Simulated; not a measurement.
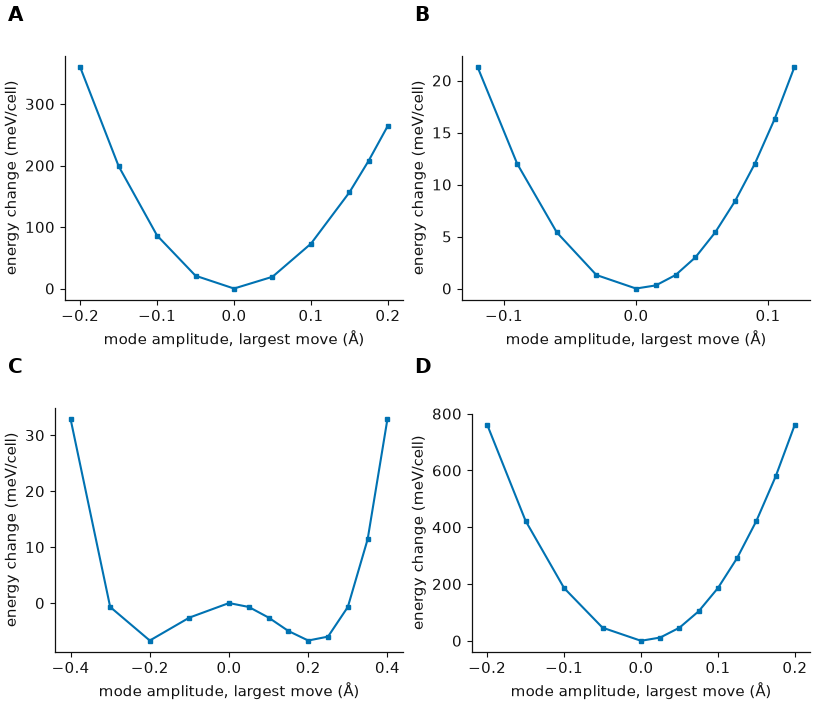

Each panel shows the energy change against mode amplitude for one of these solids: Ag, Im-3m (No. 229), 18.2 Å³/atom; Ga₂AsP, R3m (No. 160), 21.5 Å³/atom; Hf₂S, P6_3/mmc (No. 194), 18.9 Å³/atom; Ti, Fm-3m (No. 225), 16.7 Å³/atom.

How it was computed, with an electronic-structure code: a normal mode of the cell frozen into a crystal at growing amplitude, by plane-wave density functional theory with PAW datasets, free energies less that of the undisturbed cell; scalar-relativistic. Level: PBEsol, no spin polarisation.

Question: Which panel belongs to which solid?

Answer: A is Hf₂S (energy change from 0.0 meV/cell to 360.2 meV/cell); B is Ti (energy change from 0.0 meV/cell to 21.3 meV/cell); C is Ag (energy change from −6.7 meV/cell to 32.9 meV/cell); D is Ga₂AsP (energy change from 0.0 meV/cell to 762.0 meV/cell).

For Ag, limits of the calculation: reference crystal is not relaxed.

For Ga₂AsP, limits of the calculation: reference crystal is not relaxed.

Run times: 37 of the runs behind this (PBEsol single point; inputs of 2 to 6 atoms) took 5.3 s to 1.8 min of wall time each (median 42 s), on 1 to 2 threads of various AMD EPYC, Arm Neoverse and Intel Xeon processors. The hosts were shared, and the program was a development build.
